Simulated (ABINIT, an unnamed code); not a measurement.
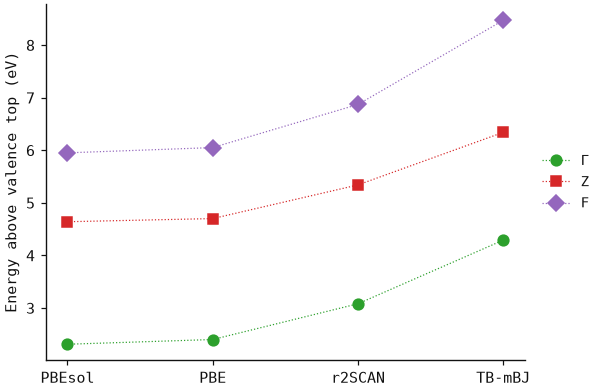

Lowest conduction level at each named k point, counted from the valence-band top at Z, by several methods on one cell of MgZnO2, space group R-3m (No. 166), 4 atoms in the primitive cell; a = 3.044 Å, c = 14.839 Å (hexagonal axes). All runs are without spin-orbit coupling and carry no moments. In reduced coordinates of the cell that was run, Z is (0.5, 0.5, 0.5) and F is (0.5, 0.5, 0).

| method | program | Γ (eV) | Z (eV) | F (eV) |
| --- | --- | --- | --- | --- |
| PBEsol | unnamed code | 2.31 | 4.64 | 5.95 |
| PBE | unnamed code | 2.40 | 4.70 | 6.05 |
| r2SCAN | unnamed code | 3.08 | 5.34 | 6.87 |
| TB-mBJ | ABINIT | 4.29 | 6.34 | 8.47 |

Q: Estimate the HSE06 values. It was run as: HSE06, unnamed-code PAW, 8×8×8 k mesh, 420 eV cutoff, Fermi-Dirac smearing of 0.05 eV (unnamed code).

A: HSE06 gives 4.13 eV at Γ, 6.53 eV at Z and 8.12 eV at F, which is +1.73 eV from PBE at Γ.

Q: Does HSE06 shift these levels rigidly from PBE?

A: The shifts are +1.73 eV at Γ, +1.83 eV at Z and +2.07 eV at F, and at points that aren't plotted +2.13 eV (L): over the named points that both runs hold, a spread of 0.40 eV on a mean of 1.94 eV, so one shift describes them only roughly.

Q: How do the methods rank at Γ?

A: From low to high: PBEsol 2.31, PBE 2.40, r2SCAN 3.08, HSE06 4.13, TB-mBJ 4.29 eV.

Settings. PBEsol: unnamed-code PAW, 10×10×10 k mesh, 420 eV cutoff, Fermi-Dirac smearing of 0.05 eV (unnamed code). PBE: unnamed-code PAW, 10×10×10 k mesh, 420 eV cutoff, Fermi-Dirac smearing of 0.05 eV (unnamed code). r2SCAN: unnamed-code PAW, 10×10×10 k mesh, 500 eV cutoff, Fermi-Dirac smearing of 0.05 eV (unnamed code). TB-mBJ: JTH PAW LDA v2.0, 6×6×6 k mesh, 762 eV cutoff, Fermi-Dirac smearing of 0.05 eV (ABINIT).

These are five of the 8 methods that were run on this cell. The runs come from different programs and meshes, which adds differences of its own. The cell comes from a database of computed structures, and whether it is the stable form of this composition wasn't checked. PBEsol, r2SCAN, HSE06 and TB-mBJ: the PAW data sets were made with another functional. LDA, GGA and most meta-GGA functionals understate gaps. HSE06: the k mesh is thin for exact exchange. TB-mBJ: the constant c of TB-mBJ comes from the pseudo density here, which moves gaps by up to 0.3 eV between sets of potentials. In reduced coordinates of the cell that was run, L is (0.5, 0, 0).

Wall-clock times with 4 atoms in the input: PBE single point in the unnamed code, 2.1 s on 2 threads; PBEsol single point in the unnamed code, 3.2 s on one thread; r2SCAN band structure in the unnamed code, 12 s on one thread; HSE06 band structure in the unnamed code, 2.4 min on one NVIDIA H100 GPU, with 2 threads. They ran on 1 to 2 threads of various AMD EPYC, Arm Neoverse and Intel Xeon processors, plus one NVIDIA H100 GPU for one of the runs. The times give a sense of scale, and aren't a controlled comparison. The hosts were shared, so the times are rough. The unnamed code was a development build.
